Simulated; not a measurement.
Input of the run:

```
crystal:
  lattice:
    - [6.6501031496, 0.0, 0.0]
    - [0.0, 6.6501031496, 0.0]
    - [0.0, 0.0, 24.7957773622]
  atoms:
    - { symbol: Li, position: [0.25, 0.75, 0.3226355796] }
    - { symbol: Li, position: [0.25, 0.25, 0.3226355796] }
    - { symbol: Li, position: [0.75, 0.75, 0.3226355796] }
    - { symbol: Li, position: [0.75, 0.25, 0.3226355796] }
    - { symbol: Li, position: [0.5, 0.5, 0.389684326] }
    - { symbol: Li, position: [0.5, 0.0, 0.389684326] }
    - { symbol: Li, position: [0.0, 0.5, 0.389684326] }
    - { symbol: Li, position: [0.0, 0.0, 0.389684326] }
    - { symbol: Li, position: [0.7499343422, 0.2495202386, 0.4578230892] }
    - { symbol: Li, position: [0.7499750341, 0.7504686468, 0.4558817324] }
    - { symbol: Li, position: [0.2501081398, 0.2657836718, 0.4619864701] }
    - { symbol: Li, position: [0.2500551564, 0.7307288627, 0.4618835411] }
    - { symbol: Li, position: [0.0076399614, -0.0087691088, 0.5296921875] }
    - { symbol: Li, position: [-0.029052448, 0.5046219543, 0.5434062168] }
    - { symbol: Li, position: [0.4923016481, -0.0090218369, 0.5297454694] }
    - { symbol: Li, position: [0.5295377062, 0.504275342, 0.5434786833] }
basis:
  ecutwfc: 420
kpoints:
  mp_grid: { grid: [3, 3, 1] }
hamiltonian:
  xc: pbe
  dispersion: d3bj
scf:
  occupations: { method: gaussian, width: 0.1 }
output:
  forces: true
  eigenvalues: true
  write_density: true
  volumetric_format: npy
efield:
  axis: 3
  dipole_correction: true
  ramp_width: 0.04
```

Launched with:
```bash
dft run input.yaml --threads 2 --pin off --max-ram 6144MiB --backend cpu --events-out ev --progress --plain --runs-dir out
```

What does the potential across the slab give for the work function?

The work function is 3.11 eV on the top face and 3.16 eV on the bottom face. The two vacuum levels nearly agree, so the slab has next to no dipole along its normal. The outermost atoms are 5.5 Å apart, which leaves 19.3 Å of vacuum in a cell 24.8 Å high.

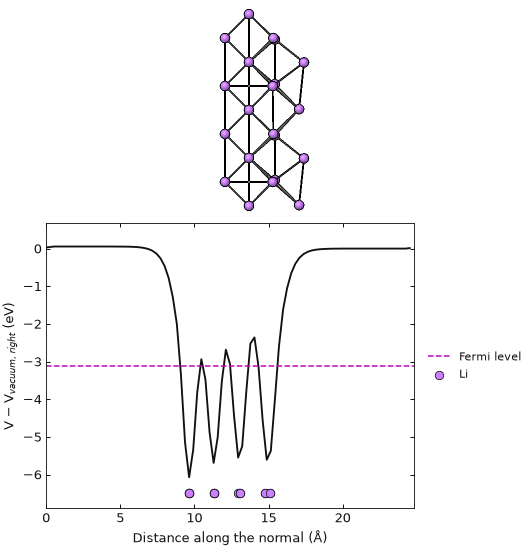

Plane-averaged electrostatic potential energy of an electron across the slab; circles at the bottom mark the heights of the atoms. The structure is drawn too.

Run time: the PBE+D3(BJ) single point behind this (16 atoms in its input) took 4.1 s on 2 threads of AMD EPYC 9R45 (Zen 5), with a peak memory of 0.91 GiB. The host was shared with other jobs. The program was a development build.
